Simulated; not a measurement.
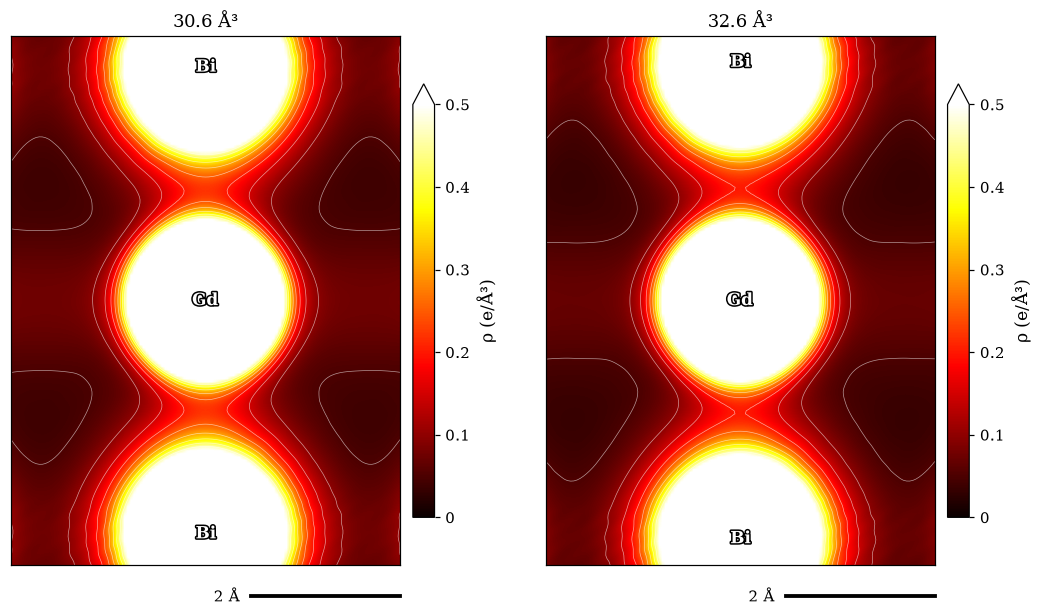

GdBi. The valence electron density of cells scaled evenly to different volumes (given per atom above each panel), on the (101̄) plane of each (indices in the axes of the cell below), at one length scale and on one colour scale.

A structure from a database of computed crystals, not necessarily the ambient phase; spin-polarised.

Theory: Kohn-Sham DFT of a periodic cell, PBE, built-in PAW.

The density is the valence pseudo-density of a PAW calculation; it isn't the true density close to the nuclei.

The largest cell:

```yaml
crystal:
  lattice:
    - [0.00000, 3.19415, 3.19415]
    - [3.19415, 0.00000, 3.19415]
    - [3.19415, 3.19415, 0.00000]
  atoms:
    - { symbol: Bi, position: [0.50000, 0.50000, 0.50000] }
    - { symbol: Gd, position: [0.00000, 0.00000, 0.00000] }
```

| volume (Å³/atom) | Gd–Bi contact in the plane (Å) | ρ at its midpoint (e/Å³) | pressure (GPa) | largest moment (μB) | 
| --- | --- | --- | --- | --- |
| 30.63 | 3.129 | 0.227 | 4.0 | 6.95 | 
| 31.94 | 3.173 | ? | ? | ? | 
| 32.59 | 3.194 | 0.208 | 0.4 | 6.95 | 

Estimate the missing row, and compare with the calculation.

Over the known rows ln ρ falls by 1.34 per Å of Gd–Bi distance (the line through the two), which gives 0.214 e/Å³ at 3.173 Å; the calculation gives 0.214 e/Å³. For the pressure, a straight line in volume between the neighbouring rows gives 1.6 GPa; the calculation gives 1.5. For the largest moment, a straight line in volume between the neighbouring rows gives 6.95 μB; the calculation gives 6.95.

Run times: 3 timed runs behind this (PBE single point; inputs of 2 atoms) took 3.9 to 4.8 s of wall time each, on 2 threads of Arm Neoverse V1. Launch command: `dft run input.yaml --threads 2 --pin off --max-ram 5120MiB --backend cpu --events-out ev --progress --plain --runs-dir out`. The hosts were shared, so the times are rough. The program was a development build.
